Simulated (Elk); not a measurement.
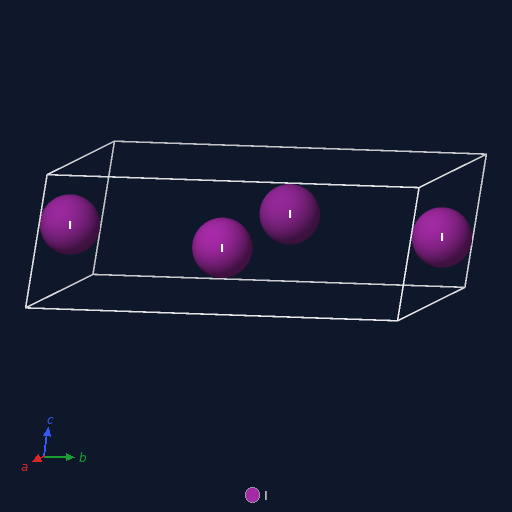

System: I, space group C2/m (No. 12). The picture shows the conventional cell.

Input file:
```
tasks
  0
  33
  43
  53

xctype
  20

rgkmax
  10.0

gmaxvr
  20.0

lmaxapw
  10

lmaxo
  8

nrmtscf
  1.5

nxlo
  2

lorbcnd
  .true.

nempty
  8

epspot
  1e-06

epsengy
  1e-05

maxscl
  120

stype
  3

swidth
  0.001837466

tforce
  .true.

plot3d
  0 0 0
  1 0 0
  0 1 0
  0 0 1
  23 23 15

tshift
  .false.

sppath
  './'

avec
  4.79677984407 -7.00450597669 0.00000000000
  4.79677984407 7.00450597669 0.00000000000
  -3.06300952423 0.00000000000 4.49962271190

atoms
  1
  'I.in'
  1
  0.5000000000 0.5000000000 0.5000000000   0.000 0.000 0.000

ngridk
  7 7 11
```

Command:
```bash
OMP_NUM_THREADS=4 elk
```

Calculation (Elk 11.2.3 (patched build)): all-electron LAPW DFT, no spin polarisation; energies at scaled volumes of the given cell, shape and fractions fixed, counted from the fit's minimum, third-order Birch-Murnaghan fit. Level: PBE.

- k mesh: 7×7×11
- occupations: Fermi–Dirac
- smearing width: 0.05 eV
- potentials: APW+lo converged
- program settings: rgkmax 10

Predict the energy against volume. The volume takes the values 42.12, 43.01, 43.91, 44.81, 45.70, 46.60, 47.49 Å³/atom.

A third-order Birch–Murnaghan fit gives V0 = 47.31 Å³/atom, B0 = 18.1 GPa and B′ = 5.5. The energy falls from 41.43 meV/atom at volume 42.12 Å³/atom to 0.04 meV/atom at 47.49 Å³/atom.

```
volume (Å³/atom)  energy (meV/atom)
           42.12              41.43
           43.01              27.10
           43.91              16.24
           44.81               8.44
           45.70               3.33
           46.60               0.63
           47.49               0.04
```

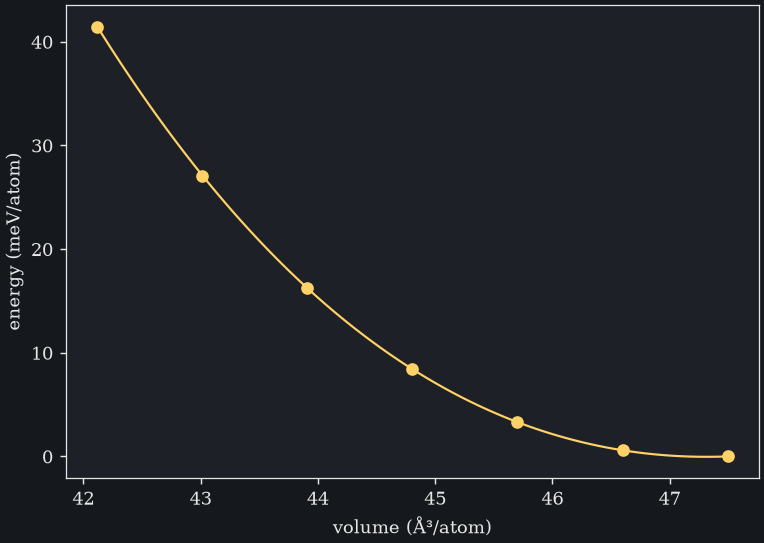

Caveats: the fit and the printed pressures may not fully agree, or the minimum may lie near the end of the range; the atomic fractions, and in a volume scan the shape, are frozen while scaling, which makes layered, chain and framework solids too stiff.

Time and hardware: the PBE single point behind this needed 3.9 min (wall time) on 4 threads of Arm Neoverse V2. The host was shared with other jobs, which can slow a run.
